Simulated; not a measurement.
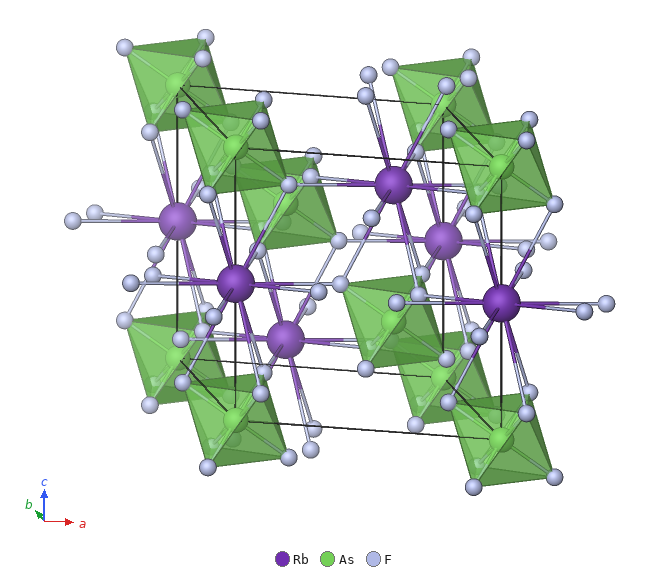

The image is a polyhedral drawing of a crystal, viewed slightly off an axis. The conventional unit cell is drawn as a box. Some neighbours outside the box are added.

RbAsF₆, space group R-3 (No. 148), a = 7.46 Å, b = 7.46 Å, c = 7.49 Å, α = 90.00°, β = 90.00°, γ = 120.00°.

The calculation: DFT, r2SCAN, plane waves, PAW, with wavefunction cutoff 500 eV, k-points about 0.32 Å⁻¹ apart, no spin polarisation.

Classify it as metallic or gapped, with the value.

An insulator at this level, with a gap of 6.65 eV, direct.

What is the mean of the ε∞ tensor's diagonal?

ε∞ averages 2.0.

The cell started as a structure listed in the Materials Project. Earlier steps of the study, as a rule a relaxation of our own, may have changed the cell and positions, so they can lie some per cent off the listed ones. It was run through an electronic-structure code as a DFT input.

Timing: the run behind this (8 atoms in its input) took 58 s of wall time on 4 threads of Arm Neoverse V2, with a peak memory of 1.8 GiB. The host was shared, and the program was a development build.
